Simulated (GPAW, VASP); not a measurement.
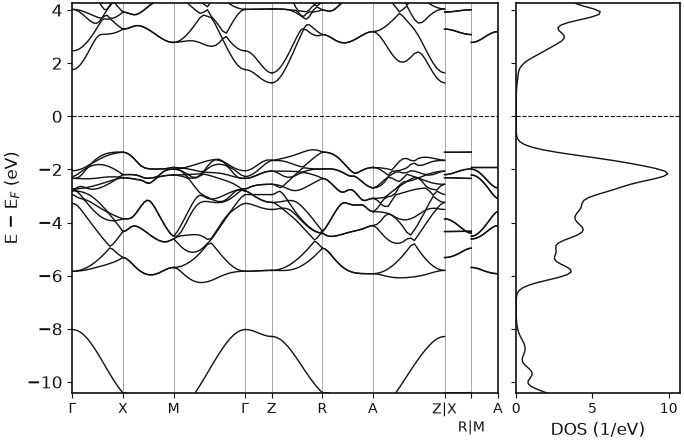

Band structure and density of states. Energies are counted from the Fermi level, put mid-gap where there is a gap. The DOS curve is built from the levels of the k mesh with Gaussians 0.55 eV wide, which also blur the band edges; ripples of that width can come from the mesh.

Which of these calculations gave it?
A. rocksalt LaP, space group Fm-3m, 2 atoms in the primitive cell (cubic a = 6.025 Å); PBE
B. BiOCl, space group P4/nmm, 6 atoms in the cell (a = 3.886 Å, c = 7.349 Å (tetragonal axes)); PBEsol
C. layered hexagonal BN, space group P6_3/mmc (No. 194), 4 atoms in the cell (a = 2.498 Å, c = 6.636 Å (hexagonal axes)); TB-mBJ
D. rocksalt PbTe, space group Fm-3m (No. 225), 2 atoms in the primitive cell (cubic a = 6.462 Å); RPBE+SOC

Answer. B. A semiconductor. The gap along this path is 2.52 eV and indirect, from the valence-band top between Z and R to the conduction-band bottom at Z; the smallest direct gap is 2.91 eV, between Γ and Z. At R the top valence band lies only 0.09 eV lower. The top valence band spans 0.9 eV and the lowest conduction band 2.2 eV. The direct gaps are 4.64 eV at X, 4.42 eV at R and 3.80 eV at Γ. A primitive tetragonal lattice: the path Γ–X–M–Γ–Z–R–A–Z|X–R|M–A runs through the special points of its Brillouin zone.

Method: PBEsol, VASP PAW PBE potentials, release 64 (Bi_d, Cl, O), no spin polarisation, no spin-orbit coupling, 6×6×4 k mesh, 520 eV cutoff, Gaussian smearing of 0.02 eV (VASP).

The PAW data sets were made with another functional. Spin-orbit coupling is left out, which matters for Bi. The cell was derived from a database entry in an earlier step, so it needn't be the measured one.

Wall times: RPBE band structure in GPAW (2 atoms), 68 s on one thread. Between them, the runs used one thread of various Intel Xeon processors. The times give a sense of scale, and aren't a controlled comparison. The hosts were shared with other jobs.
